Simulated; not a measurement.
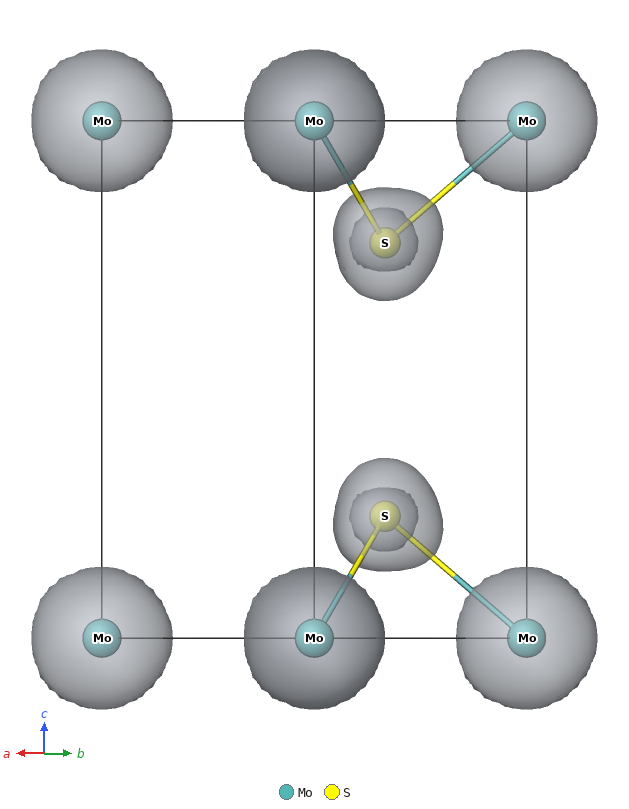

Figure 1: MoS2. Isosurface of the valence charge density (pseudo) at 1 e/Å³ (grey), seen along [110]. Sticks mark near contacts.

Space group P-6m2; a cell that goes back to a database of computed crystals (as listed there, or changed since), not necessarily the ambient phase; computed without spin polarisation.

Computed with DFT PBE+D3(BJ), scalar-relativistic, plane waves, PAW.

In a PAW calculation such maps are meaningful between the atoms, not at the nuclei.

```xyz
3
Lattice="3.1495 0.0000 0.0000 -1.5747 2.7275 0.0000 0.0000 0.0000 6.6454" Properties=species:S:1:pos:R:3 pbc="T T T"
Mo    0.0000    0.0000    0.0000
S     0.0000    1.8184    1.5668
S     0.0000    1.8184    5.0786
```

What does this surface tell about the bonding?

Answer. At this value the density breaks into separate islands; it holds about 45 % of the electrons treated as valence (semicore included). It bridges none of the near contacts. It is pinched off along the shortest Mo–S (2.40 Å) contacts. On the grid the lowest density along these lines, outside the cores, is 0.61 e/Å³ (Mo–S, 2.40 Å).

Does the calculation give a band gap?

Answer. It is gapped, with a Kohn–Sham gap of 1.2 eV on the k-point mesh, an upper bound to the gap of this method.

A run of the PBE+D3(BJ) cell relaxation behind this (3 atoms in its input) needed 2.6 s (wall time) on 4 threads of AMD EPYC 9R45 (Zen 5), with a peak memory of 0.47 GiB. Command: `dft run input.yaml --threads 4 --pin off --max-ram 10240MiB --backend cpu --events-out ev --progress --plain --runs-dir out`. The host was shared, and the program was a development build.
